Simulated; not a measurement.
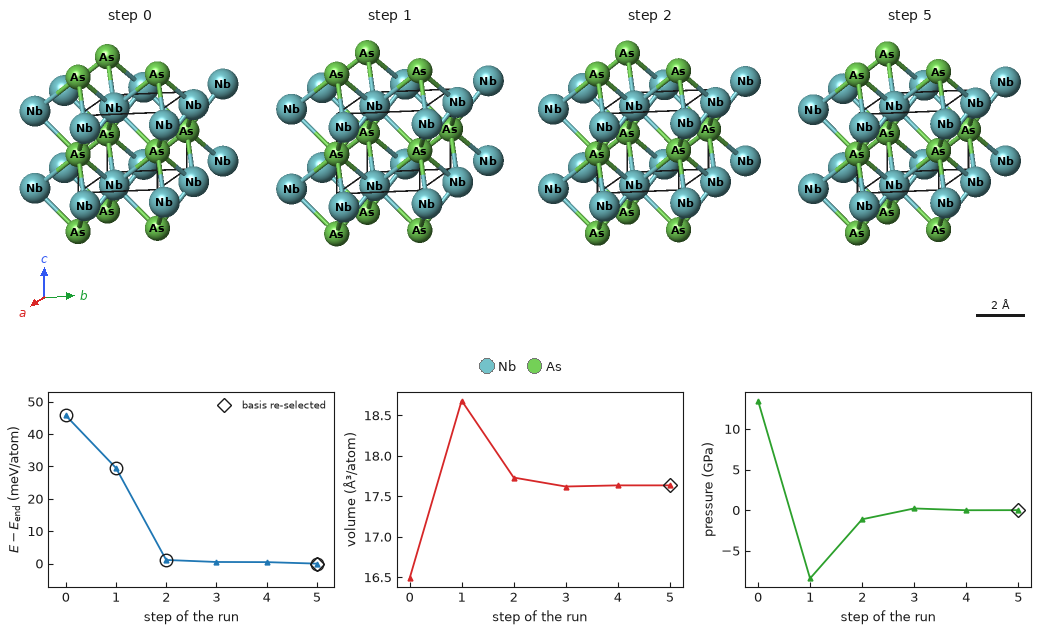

Frames of a relaxation of a crystal of NbAs (a generated structure, set up in P-6m2) (coarse preliminary run), marked on the history of the run. Style: ball-and-stick. Shown: the cell of the calculation, slightly off an axis.

Case: P → As, Ta → Nb on all its sites, cell and atoms relaxed.

The calculation used DFT r2SCAN, scalar-relativistic, plane waves, PAW.

Input
```yaml
crystal:
  lattice:
    - [3.364119366, 0.0, 0.0]
    - [-1.682059683, 2.9134128323, 0.0]
    - [0.0, 0.0, 3.3643202557]
  atoms:
    - { symbol: Nb, position: [0.6666666667, 0.3333333333, 0.0] }
    - { symbol: As, position: [0.0, 0.0, 0.5] }
basis:
  ecutwfc: 500
kpoints:
  mp_grid: { grid: [6, 6, 6] }
hamiltonian:
  xc: r2scan
scf:
  occupations: { method: gaussian, width: 0.1 }
output:
  forces: true
  stress: true
  eigenvalues: true
relax:
  adjacent_minimum: "off"
  f_tol: 0.05
  max_steps: 60
  cell: { stress_tol: 0.5 }
```

Command:
```bash
dft run input.yaml --threads 1 --pin off --max-ram 1331MiB --backend cpu --events-out ev --progress --plain --runs-dir out
```

What happens along the run?

No atom moves by more than 0.005 Å relative to the cell. The volume changes by +7.0 %, with a = b 3.364 → 3.439 Å (+2.2 %), c 3.364 → 3.444 Å (+2.4 %). Some distances before and after: Nb1–As2 2.569 → 2.628 Å. The space group stays P-6m2 (No. 187). Over 4 accepted moves (5 points after the start) the energy falls by 45.8 meV per atom. All forces vanish by symmetry, so only the cell relaxes. The pressure goes from 13.49 to 0.01 GPa. The SCF was repeated once at an unchanged geometry on a basis and grid sized afresh for the cell, which shifted the energy by 0.5 meV per atom at most. Energy changes below include the shifts from bases selected anew. From step 0 to 1: volume +13.3 %, energy −16.2 meV per atom. From step 1 to 2: volume −5.1 %, energy −28.4 meV per atom. From step 2 to 5: volume −0.5 %, energy −1.1 meV per atom.

| step | E − E(0), meV/atom | pressure, GPa | volume, Å³/atom | note |
| --- | --- | --- | --- | --- |
| 0 | 0.00 | 13.49 | 16.487 |  |
| 1 | -16.21 | -8.40 | 18.683 |  |
| 2 | -44.63 | -1.12 | 17.733 |  |
| 3 | -45.25 | 0.22 | 17.622 |  |
| 4 | -45.30 | 0.00 | 17.636 |  |
| 5 | -45.76 | 0.01 | 17.636 | same geometry, new basis |

Run time: the r2SCAN cell relaxation behind this (2 atoms in its input) took 51 s (wall time) on one thread (processor not recorded). The program was a development build.
